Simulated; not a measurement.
# Run report: ZrO2, single-point calculation

The run: single-point calculation of ZrO2 (Fm-3m, 3 atoms in the cell). Method and program: DFT, r2SCAN, plane waves, PAW, no spin polarisation.

The structure derives from an entry of the Crystallography Open Database.

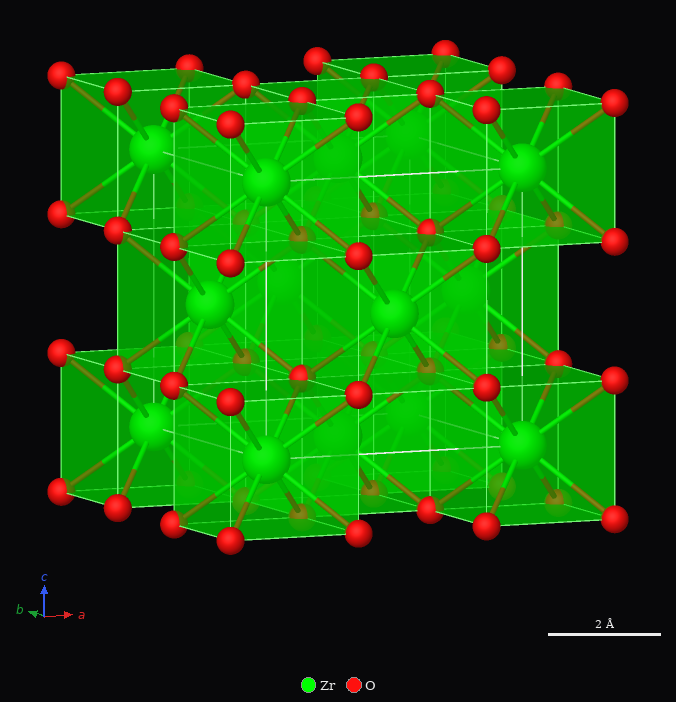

The structure as given in the input (polyhedral view of the cell 4 times as large as that of the calculation, set on its symmetry axes, seen slightly off an axis; polyhedra are completed across the faces of the cell).

### The input
```yaml
crystal:
  lattice:
    - [0.0, 2.5101867467, 2.5101867467]
    - [2.5101867467, 0.0, 2.5101867467]
    - [2.5101867467, 2.5101867467, 0.0]
  atoms:
    - { symbol: Zr, position: [0.0, 0.0, 0.0] }
    - { symbol: O, position: [0.25, 0.25, 0.25] }
    - { symbol: O, position: [0.75, 0.75, 0.75] }
kpoints:
  mp_grid: { grid: [8, 8, 8] }
hamiltonian:
  xc: r2scan
scf:
  occupations: { method: fixed }
  n_extra_bands: 4
output:
  forces: true
  eigenvalues: true
  stress: true
```

Command:
```bash
dft run input.yaml --threads 1 --pin off --max-ram 3072MiB --backend cpu --events-out ev --progress --plain --runs-dir out
```

### Log
```
scf.n_extra_bands = 4 over 12 filled bands (N_el = 24.0): the run solves 16 bands
Engine: dft, x86_64-unknown-linux-gnu
Pseudopotentials: kind: paw
Pseudopotential: Zr, paw, valence charge 12, recommended cutoff 500 eV (meta_gga), Zr.paw
Pseudopotential: O, paw, valence charge 6, recommended cutoff 500 eV (meta_gga), O.paw
Functional definition: r2SCAN
  parameter k0 = 0.174
  parameter k1 = 0.065
  parameter a1 = 4.9479
  exchange = r2scan_x(k0 = k0, k1 = k1, a1 = a1)
  correlation = r2scan_c
Crystal: 3 atoms, lattice volume = 31.634 Å³
Basis set: ecut = 500 eV, 821 PW (Γ), exchange–correlation on 108×108×108 points (64 copies of the dense FFT grid, shifted against one another)
Bands: 16, of which v1, the nominal top of the filled ones, is band 12 counted from 1 (11 counted from 0)
Symmetry: 48 space group operations
Space group: Fm-3m (ITA 225), of the structure as read, at distance tolerance 3.2e-5 Å
k-points: 29 of 512
Non-local potential: Zr, projectors of the file, l = 0: 3, l = 1: 2, l = 2: 2, l = 3: 2
Non-local potential: O, projectors of the file, l = 0: 2, l = 1: 2, l = 2: 1
PAW form: soft (Blöchl's): semilocal exchange-correlation on the pseudo side does not see the compensation charge
PAW frozen core: Zr, regenerated for the run's functional (the file was generated under x = pbe(κ = 0.804, μ = 0.2195149727645171), c = pbe(β = 0.06672455060314922))
PAW frozen core: O, regenerated for the run's functional (the file was generated under x = pbe(κ = 0.804, μ = 0.2195149727645171), c = pbe(β = 0.06672455060314922))
PAW one-centre angular grid: Zr, 590 points (default); XC on 160 Gauss nodes
PAW one-centre angular grid: O, 302 points (default); XC on 160 Gauss nodes
Initial density: superposition of atomic densities (neutral atoms: chi_scale 0, normalization atom), corrected by the library's trained network
Initial wavefunctions: pseudopotential atomic-orbital guess
Functional: x = r2scan, c = r2scan; τ floored in thin density (d = 2e-4 eV/Å³)
SCF iter   1: F=—  HF=-5337.938212 eV  |F-HF|=—  |Δ(HF+E_count)|=         —  Δρ=1.62e-2  dr2=9.84e-2  dr2_τ=2.12e-1  ethr=1.77e-3  ⟨swp⟩=4.0  Hψ=2118  notcnv=0  defer=57
preconditioner: auto → none  [insulator: Δε(μ)=4.343 eV  Ē_g=18.696 eV  n_scr=14 (ndim 8)  ℏωp=31.0 eV  f_vac=0.020  ε∞_Penn≈3.7]
SCF iter   2: F=—  HF=-5338.018228 eV  |F-HF|=—  |Δ(HF+E_count)|=   8.00e-2  Δρ=1.13e-2  dr2=2.08e-2  dr2_τ=8.68e-3  ethr=4.10e-4  ⟨swp⟩=2.0  Hψ=982  notcnv=0  defer=58
SCF iter   3: F=—  HF=-5338.013495 eV  |F-HF|=—  |Δ(HF+E_count)|=   4.73e-3  Δρ=3.34e-3  dr2=1.47e-3  dr2_τ=2.19e-4  ethr=8.67e-5  ⟨swp⟩=2.0  Hψ=726  notcnv=0  defer=58
SCF iter   4: F=—  HF=-5338.013769 eV  |F-HF|=—  |Δ(HF+E_count)|=   2.74e-4  Δρ=7.70e-4  dr2=7.01e-5  dr2_τ=1.92e-5  ethr=6.13e-6  ⟨swp⟩=2.3  Hψ=737  notcnv=0  defer=58
SCF iter   5: F=—  HF=-5338.013775 eV  |F-HF|=—  |Δ(HF+E_count)|=   5.78e-6  Δρ=9.21e-5  dr2=6.57e-7  dr2_τ=2.16e-7  ethr=2.92e-7  ⟨swp⟩=2.3  Hψ=707  notcnv=0  defer=3
SCF iter   6: F=-5338.013776 eV  HF=-5338.013776 eV  |F-HF|=1.15e-8  |Δ(HF+E_count)|=   9.35e-7  Δρ=9.30e-6  dr2=2.03e-8  dr2_τ=4.40e-9  ethr=4.17e-10  ⟨swp⟩=7.3  Hψ=2458  notcnv=0
SCF 1 converged in 6 iterations: F = -5338.013776 eV  dr2 = 2.03e-8
  greatest PAW one-centre occupation: 0.991 electrons in one spin orbital (limit 2), on the Zr atom at site 0 (counted from 0), in its partial waves of l = 1
SCF converged after 6 iterations
Free energy (F): -5338.013776 eV
Harris-Foulkes:  -5338.013776 eV  (|F-HF|=1.15e-8)
Internal energy: -5338.013776 eV  (E = F + TS)
E sigma→0 (E₀):  -5338.013776 eV
Fermi energy:    12.519928 eV
--- Per-component energies (eV) ---
  E_band       = -64.296447
  E_kinetic    = 693.460471
  E_local      = -1108.118421  (includes V_loc(G=0)·N_el)
  E_nonlocal   = 169.465430
  E_hartree    = 368.082285
  E_xc         = -306.761441
  E_vxc        = -427.862759  (∫ρ·V_xc dr)
  E_paw        = -3289.919043  (= ΣΔE_a)
  E_vpaw       = -153.203137  (= ΣTr[D̂ρ^β])
  E_aug_tail   = 0.002153  (compensation charges beyond the density's cutoff)
  E_vtau       = 25.794375  (kinetic-family band-sum trace: ∫τ·v_τ [+ j·A + Jᵃ·Aᵃ] dr)
  E_ewald      = -1863.996587
  E_core_change = -0.228623  (= ΣΔE_core)
  E_smearing   = -0.000000  (= −TS)
  E_closure    = -0.000000  (closes the sum)
  Σ components = -5338.013776   (vs F -5338.013776, Δ=0.00e0)
--- Forces (eV/Å), atoms counted from 1 ---
  atom   1  Zr    -0.00000000     0.00000000     0.00000000
  atom   2  O      0.00000000    -0.00000000    -0.00000000
  atom   3  O     -0.00000000     0.00000000    -0.00000000
  max |Σ_I F_I| component: 3.47e-18 eV/Å
--- Stress (GPa, compression-positive) ---
       11.453927      -0.000000       0.000000
       -0.000000      11.453927      -0.000000
        0.000000      -0.000000      11.453927
  P = ⅓ Tr σ = 11.4539 GPa (114.539 kbar)
--- Band table (eV; the first three rows and the last of 29) ---
  k-point 0: bands = ["-36.8533", "-13.9474", "-13.9474", "-13.9474", "-6.8744", "-4.1974", "6.9558", "6.9558", "6.9558", "11.9564", "11.9564", "11.9564", "16.5326", "16.5326", "20.0262", "23.0160"]
  k-point 1: bands = ["-36.8443", "-14.0949", "-13.9600", "-13.9600", "-6.6204", "-4.3647", "7.1176", "7.1176", "7.4105", "11.5902", "11.6769", "11.6769", "16.8265", "16.8265", "20.4746", "22.4509"]
  k-point 2: bands = ["-36.8228", "-14.4197", "-13.9901", "-13.9901", "-6.1024", "-4.6393", "7.5146", "7.5146", "8.4755", "10.8508", "11.1758", "11.1758", "17.2562", "17.2562", "20.1731", "22.2873"]
  k-point 28: bands = ["-36.7717", "-14.5525", "-14.5525", "-14.1628", "-4.9591", "-4.9591", "7.5587", "7.6492", "10.0303", "10.0303", "11.0888", "12.2944", "17.6314", "17.8481", "19.7332", "19.7332"]
```

### Summary

- outcome: converged
- space group (tolerance 0.01 Å): Fm-3m (225)
- electrons treated: 24
- free energy: −5338.0138 eV
- Fermi energy: 12.520 eV
- gap on the k-point mesh: 4.01 eV
- pressure: 11.45 GPa
- largest force (length of the vector): under 0.001 eV/Å
- hardware: 1 thread of AMD EPYC (Zen 5), 64 GiB of memory available, shared host
- wall time: 1.1 s
- peak memory: 0.43 GiB

Settings chosen away from the usual ones: hamiltonian.xc set to r2scan (from pbesol); scf.n_extra_bands set to 4; basis.ecutwfc removed. The cell is under a pressure of 11.5 GPa at this level, so it is not at its equilibrium volume.
